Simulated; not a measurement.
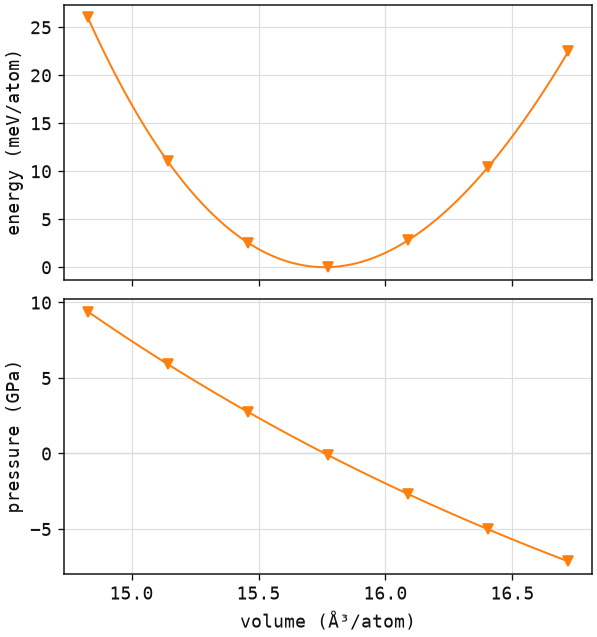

Caption: Energy and pressure against volume for NbAl₃, space group I4/mmm (No. 139).

A third-order Birch–Murnaghan fit gives V0 = 15.76 Å³/atom, B0 = 136 GPa and B′ = 4.0. The energy is 26.03 meV/atom at volume 14.83 Å³/atom and 22.48 meV/atom at 16.72 Å³/atom; the lowest computed point is at volume 15.77 Å³/atom (0.00 meV/atom). The pressure falls from 9.40 GPa at volume 14.83 Å³/atom to −7.15 GPa at 16.72 Å³/atom, and changes sign near 15.76 Å³/atom.

Method: plane-wave DFT, no spin polarisation; energies at scaled volumes of the given cell, shape and fractions fixed, counted from the fit's minimum, third-order Birch-Murnaghan fit. Level: r2SCAN.

- k mesh: 10×10×10
- occupations: Fermi–Dirac
- smearing width: 0.05 eV
- potentials: built-in PAW
- wave cutoff: 500 eV
- density cutoff: 2000 eV

Starting cell:
```yaml
crystal:
  lattice:
    - [-1.91698, 1.91698, 4.29245]
    - [1.91698, -1.91698, 4.29245]
    - [1.91698, 1.91698, -4.29245]
  atoms:
    - { symbol: Nb, position: [0.00000, 0.00000, 0.00000] }
    - { symbol: Al, position: [0.25000, 0.75000, 0.50000] }
    - { symbol: Al, position: [0.75000, 0.25000, 0.50000] }
    - { symbol: Al, position: [0.50000, 0.50000, 0.00000] }
```

Caveats: the atomic fractions, and in a volume scan the shape, are frozen while scaling, which makes layered, chain and framework solids too stiff.

A run of the r2SCAN equation of state behind this (4 atoms in its input) took 1.8 min (wall time) on one thread of Intel Xeon at 2.3 GHz. The host was shared, and the program was a development build.
